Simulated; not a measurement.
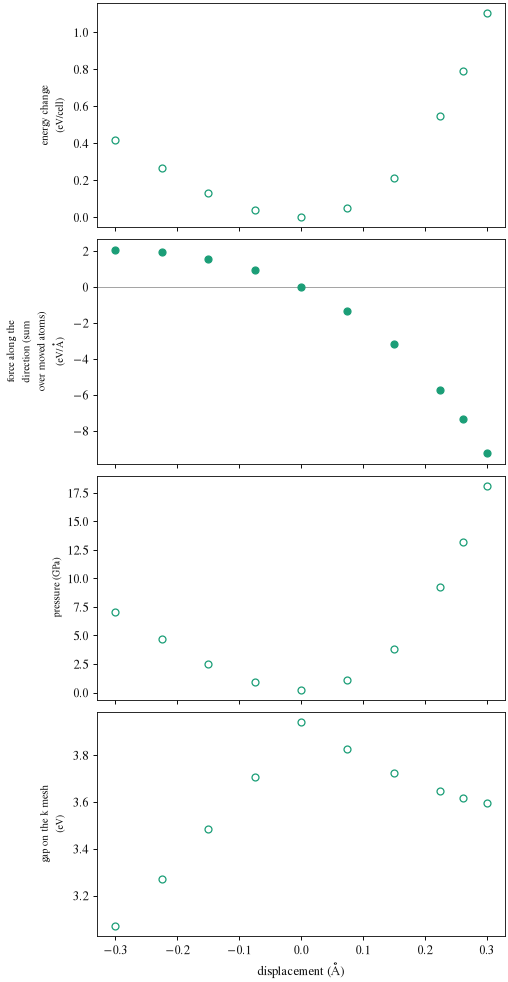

How it was computed, with an electronic-structure code: all atoms of one element of a crystal moved along a line, all else fixed, by plane-wave density functional theory with PAW datasets, free energies less that of the undisturbed cell, pressure positive in compression; scalar-relativistic. Level: r2SCAN, no spin polarisation.

wave cutoff 500 eV; k mesh 10×10×10; occupations Gaussian; smearing width 0.05 eV; k shift (0, 0, 0) (mesh steps); start as given; moved element Al; direction (−0.5774, −0.5774, −0.5774) (Cartesian unit vector).

Structure:
```
CELL_PARAMETERS angstrom
0.00000 2.18399 2.18399
2.18399 0.00000 2.18399
2.18399 2.18399 0.00000
ATOMIC_POSITIONS crystal
Al 0.00000 0.00000 0.00000
N 0.75000 0.75000 0.75000
```

Figure. Energy change, force along the direction (sum over moved atoms), pressure and gap on the k mesh against displacement for AlN, space group F-43m (No. 216).

The energy rises on both sides of the starting structure, which is therefore the lowest of these points. The energy change is 0.42 eV/cell at displacement −0.3000 Å and 1.10 eV/cell at 0.3000 Å; the lowest computed point is at displacement 0.0000 Å (0.00 eV/cell), and no other minimum shows. The force along the direction (sum over moved atoms) falls from 2.1 eV/Å at displacement −0.3000 Å to −9.3 eV/Å at 0.3000 Å, and changes sign near 0.000 Å. The pressure goes from 7.1 GPa at displacement −0.3000 Å to 18.1 GPa at 0.3000 Å, not monotonically, with a low of 0.3 GPa at 0.0000 Å. The gap on the k mesh stays open and runs from 3.071 eV at displacement −0.3000 Å to 3.597 eV at 0.3000 Å, with its largest value, 3.942 eV, at 0.0000 Å.

Caveats: reference crystal is not relaxed.

Time and hardware: 10 of the runs behind this (r2SCAN single point; inputs of 2 atoms) took 6.4 to 19 s of wall time each (median 15 s), on one thread of AMD EPYC (Zen 3) or Intel Xeon at 2.5 GHz (Skylake/Cascade Lake). Launch command: `dft run input.yaml --threads 1 --pin off --max-ram 2560MiB --backend cpu --events-out ev --progress --plain --runs-dir out`. The hosts were shared, and the program was a development build.
